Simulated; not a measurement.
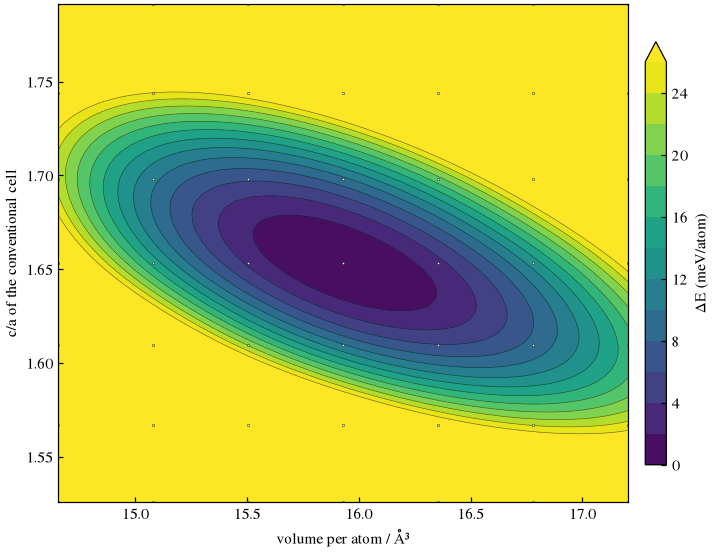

CaC₂ (I4/mmm, No. 139; 3 atoms in the cell). The energy is mapped over volume and the cell's shape. Coordinates scanned: (1) volume per atom; (2) c/a of the conventional cell. Nothing is relaxed (fractional coordinates fixed). The scan uses a 7 × 7 grid. Points are written as (first, second). All energies are given in meV/atom relative to the lowest grid point. Computed with DFT r2SCAN, scalar-relativistic, plane waves, PAW. Settings: cutoff 520 eV, k-mesh 12×12×12, gaussian smearing 0.05 eV, no spin polarisation.

The picture shows filled contours, dots at the grid points, one colour for all values above the top of the scale. Between grid points the surface is interpolated.

### Where is the minimum, and how stiff is the well along each coordinate?

The interpolated minimum is at volume per atom ≈ 15.93 Å³, c/a of the conventional cell ≈ 1.653. The curvatures there are about 0.12 eV/(Å³)² and 30 eV, with a cross term of about 1.1 eV/Å³ (per cell of 3 atoms). Round the minimum the valley is strongly tilted: raising volume per atom shifts the best value of c/a of the conventional cell downwards (coupling k₁₂/√(k₁₁k₂₂) about 0.6).

The run behind this (3 atoms in its input) took 14 min of wall time on one thread of Arm Neoverse V1. The command was `dft run input.yaml --threads 1 --pin off --max-ram 2048MiB --backend cpu --events-out ev --progress --plain --runs-dir out`. The host was shared, so the time is rough. The program was a development build.
